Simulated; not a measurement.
## NbN: a failed or faulty run and its cure

System: NbN (Fm-3m, 2 atoms in the cell).
Method of the first run: DFT, r2SCAN, plane waves, PAW, no spin polarisation.

The structure derives from an entry of the Crystallography Open Database. The run did not end well. Text and figures count atoms from 1; the logs count them from 0 in places.

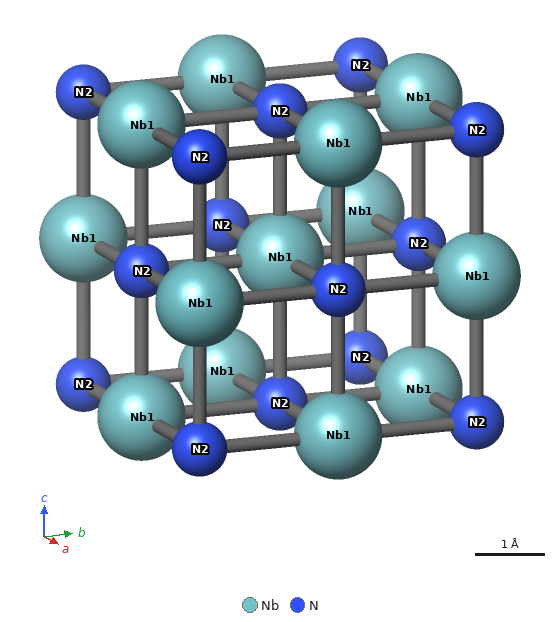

Fig. 1: The structure (ball-and-stick view of the cell 4 times as large as that of the calculation, set on its symmetry axes, seen slightly off an axis; atoms are numbered from 1 in the order of the input). Near neighbours in the crystal (not all of them lie inside the picture): Nb has 6 N at 2.19 Å; N has 6 Nb at 2.19 Å.

Input file, the first run:
```yaml
crystal:
  lattice:
    - [0.0, 2.1945, 2.1945]
    - [2.1945, 0.0, 2.1945]
    - [2.1945, 2.1945, 0.0]
  atoms:
    - { symbol: Nb, position: [0.5, 0.5, 0.5] }
    - { symbol: "N", position: [0.0, 0.0, 0.0] }
basis:
  ecutwfc: 500
kpoints:
  mp_grid: { grid: [18, 18, 18] }
hamiltonian:
  xc: r2scan
scf:
  occupations: { method: gaussian, width: 0.15 }
  max_iter: 2
output:
  forces: true
  eigenvalues: true
  stress: true
```

Command:
```bash
dft run input.yaml --threads 1 --pin off --max-ram 1228MiB --backend cpu --events-out ev --progress --plain --runs-dir out
```

Hardware: 1 thread of an Arm (aarch64) CPU, shared host.

Output, shortened to warnings, some set-up lines, iterations and results (the first run):
```
Error: did not converge after 2 iterations: dr2 = 6.12e-3 (threshold 1.00e-7), under the density mixer `msr1`, which `scf.mixing.algorithm: auto` chose by the deck's other keys (type `scf.mixing.algorithm: msr1` to keep it); raise `scf.max_iter`, which need not help a stalled SCF, or adjust the mixing (`scf.mixing`) or, under a smearing, its width (`scf.occupations.width`, in either direction: …
Basis set: ecut = 500 eV, 537 PW (Γ), exchange–correlation on 96×96×96 points (64 copies of the dense FFT grid, shifted against one another)
Symmetry: 48 space group operations
k-points: 195 of 5832
Initial density: superposition of atomic densities (neutral atoms: chi_scale 0, normalization atom), corrected by the library's trained network
[...]
SCF iter   1: F=—  HF=-4950.630310 eV  |F-HF|=—  |Δ(HF+E_count)|=         —  Δρ=1.38e-2  dr2=4.23e-2  dr2_τ=1.42e-1  ethr=1.77e-3  ⟨swp⟩=3.9  Hψ=48034  notcnv=0
SCF iter   2: F=—  HF=-4950.655802 eV  |F-HF|=—  |Δ(HF+E_count)|=   2.55e-2  Δρ=6.86e-3  dr2=6.12e-3  dr2_τ=9.76e-4  ethr=2.35e-4  ⟨swp⟩=3.7  Hψ=21356  notcnv=0
Error: did not converge after 2 iterations: dr2 = 6.12e-3 (threshold 1.00e-7), under the density mixer `msr1`, which `scf.mixing.algorithm: auto` chose by the deck's other keys (type `scf.mixing.algorithm: msr1` to keep it); raise `scf.max_iter`, which need not help a stalled SCF, or adjust the …
```

> What should be changed in this input?

This input holds a deliberate fault: too few SCF iterations. The cap is below what the field needs. The run did not converge: “did not converge after 2 iterations: dr2 = 6.12e-3 (threshold 1.00e-7), under the density mixer `msr1`, which `scf.mixing.algorithm: auto` chose by the deck's other keys (type `scf.mixing.algorithm: msr1` to keep it) …” Its last values aren't those of a finished run.

A run of the same system that converges differs from this input as follows (lines with − go, lines with + come):
```diff
-  max_iter: 2
```

Output, shortened to warnings, some set-up lines, iterations and results (the second run):
```
Basis set: ecut = 500 eV, 537 PW (Γ), exchange–correlation on 96×96×96 points (64 copies of the dense FFT grid, shifted against one another)
Symmetry: 48 space group operations
k-points: 195 of 5832
Initial density: superposition of atomic densities (neutral atoms: chi_scale 0, normalization atom), corrected by the library's trained network
[...]
SCF iter   1: F=—  HF=-4950.630507 eV  |F-HF|=—  |Δ(HF+E_count)|=         —  Δρ=1.38e-2  dr2=4.21e-2  dr2_τ=1.42e-1  ethr=1.77e-3  ⟨swp⟩=5.2  Hψ=31242  notcnv=0  defer=2
SCF iter   2: F=—  HF=-4950.655825 eV  |F-HF|=—  |Δ(HF+E_count)|=   2.53e-2  Δρ=6.88e-3  dr2=6.15e-3  dr2_τ=9.68e-4  ethr=2.34e-4  ⟨swp⟩=2.0  Hψ=6844  notcnv=0  defer=515
SCF iter   3: F=—  HF=-4950.655870 eV  |F-HF|=—  |Δ(HF+E_count)|=   4.57e-5  Δρ=1.61e-3  dr2=1.73e-4  dr2_τ=3.21e-5  ethr=3.42e-5  ⟨swp⟩=2.5  Hψ=3991  notcnv=0  defer=515
SCF iter   4: F=—  HF=-4950.656005 eV  |F-HF|=—  |Δ(HF+E_count)|=   1.34e-4  Δρ=2.55e-4  dr2=7.46e-6  dr2_τ=6.63e-7  ethr=9.59e-7  ⟨swp⟩=2.4  Hψ=4015  notcnv=0  defer=515
SCF iter   5: F=—  HF=-4950.656014 eV  |F-HF|=—  |Δ(HF+E_count)|=   8.82e-6  Δρ=4.59e-5  dr2=3.61e-7  dr2_τ=4.17e-8  ethr=4.15e-8  ⟨swp⟩=2.1  Hψ=4188  notcnv=0  defer=515
SCF iter   6: F=-4950.656014 eV  HF=-4950.656014 eV  |F-HF|=1.69e-8  |Δ(HF+E_count)|=   3.81e-8  Δρ=1.79e-5  dr2=5.64e-8  dr2_τ=4.35e-9  ethr=5.56e-10  ⟨swp⟩=8.0  Hψ=15793  …
SCF 1 converged in 6 iterations: F = -4950.656014 eV  dr2 = 5.64e-8
SCF converged after 6 iterations
Free energy (F): -4950.656014 eV
Harris-Foulkes:  -4950.656014 eV  (|F-HF|=1.69e-8)
Internal energy: -4950.646112 eV  (E = F + TS)
E sigma→0 (E₀):  -4950.651063 eV
Entropy (-TS):   -0.009902 eV (-4.951 meV/atom)
Fermi energy:    20.812703 eV
--- Per-component energies (eV) ---
  E_band       = -22.239687
  E_kinetic    = 529.159264
  E_local      = -719.226553  (includes V_loc(G=0)·N_el)
  E_nonlocal   = 163.189165
  E_hartree    = 217.735063
  E_xc         = -231.220811
  E_vxc        = -323.326272  (∫ρ·V_xc dr)
  E_paw        = -3218.571875  (= ΣΔE_a)
  E_vpaw       = -126.921348  (= ΣTr[D̂ρ^β])
  E_aug_tail   = 0.000020  (compensation charges beyond the density's cutoff)
  E_vtau       = 19.418668  (kinetic-family band-sum trace: ∫τ·v_τ [+ j·A + Jᵃ·Aᵃ] dr)
  E_ewald      = -1691.488391
  E_core_change = -0.221995  (= ΣΔE_core)
  E_smearing   = -0.009902  (= −TS)
  E_closure    = 0.000000  (closes the sum)
  Σ components = -4950.656014   (vs F -4950.656014, Δ=0.00e0)
--- Forces (eV/Å), atoms counted from 1 ---
  atom   1  Nb     0.00000000    -0.00000000     0.00000000
  atom   2  N     -0.00000000     0.00000000     0.00000000
  max |Σ_I F_I| component: 2.63e-29 eV/Å
--- Stress (GPa, compression-positive) ---
        5.077789       0.000000      -0.000000
        0.000000       5.077789       0.000000
        0.000000       0.000000       5.077789
  P = ⅓ Tr σ = 5.0778 GPa (50.778 kbar)
```

The two runs side by side:

| quantity | the first run | the second run |
| --- | --- | --- |
| outcome | not converged | converged |
| free energy per atom (eV) | – | −2475.3280 |
| gap on the mesh (eV) | – | 0.00 |
| pressure (GPa) | – | 5.08 |
| volume per atom (Å³) | – | 10.57 |
| largest force (eV/Å) | – | 0.000 |
| SCF iterations | – | 6 |
| irreducible k-points | – | 195 |
| plane waves at Γ | – | 537 |
| wall time (shared host) | 7.3 s | 9.6 s |

Notes on the second run: The cell is under a pressure of 5.1 GPa at this level, so it is not at its volume of zero pressure.
